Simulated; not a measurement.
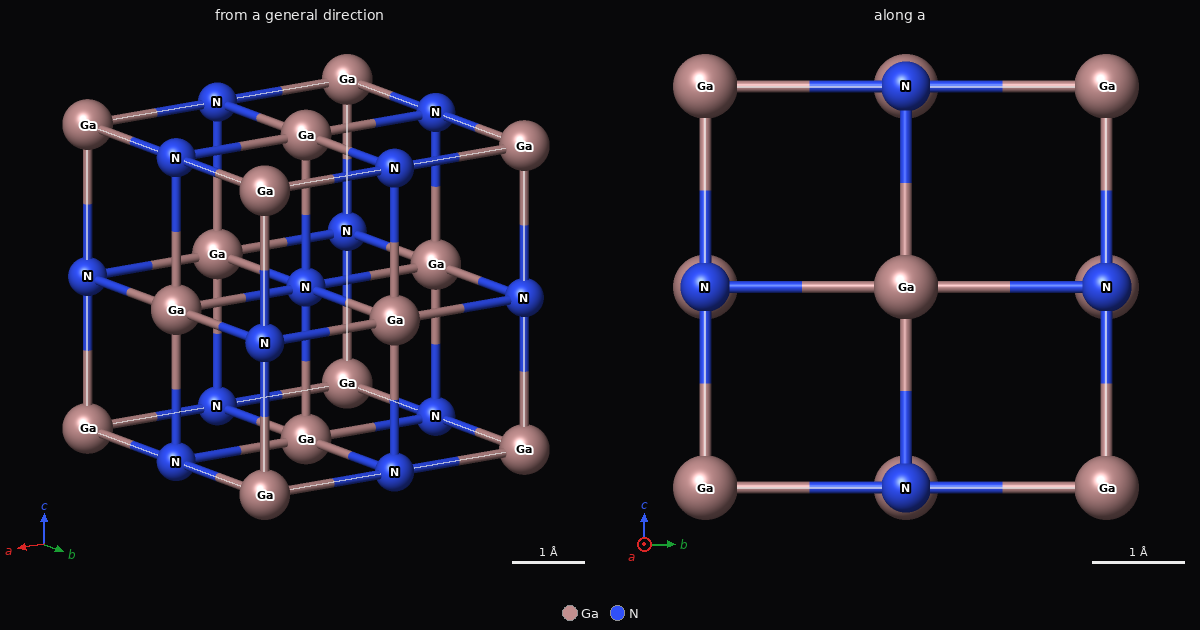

Structure drawing (ball-and-stick), viewed from a general direction and along the a axis. Thin lines show the conventional unit cell, with boundary atoms drawn in all their periodic places.

Size of the cell: a = 4.399 Å, b = 4.399 Å, c = 4.399 Å, α = 90.00°, β = 90.00°, γ = 90.00°.

> Count the atoms and give the formula.

GaN. The cell holds 4 Ga, 4 N, counting shared atoms by their share.

> State the lattice type.

Face-centred cubic.

> Which of the 230 space groups is it?

Fm-3m (No. 225), with Ga on 4a and N on 4b.

> To which structure type does it belong?

Rock salt (NaCl type).

> Give the coordination environment of N.

Six Ga in an octahedral arrangement at about 2.2 Å.

> Describe the connectivity.

The bonds build a three-dimensional framework.

Provenance: a structure listed in the Materials Project. The cell was then strained or its atoms displaced on purpose. It went into a calculation with the program.

At this level of theory the cell isn't at rest (stretched, at -27 GPa), so its distances can differ from those at equilibrium, the more so the softer the solid.

Timing: the LDA single point behind this (2 atoms in its input) needed 2.2 s of wall time on one thread (processor not recorded). The program was a development build.
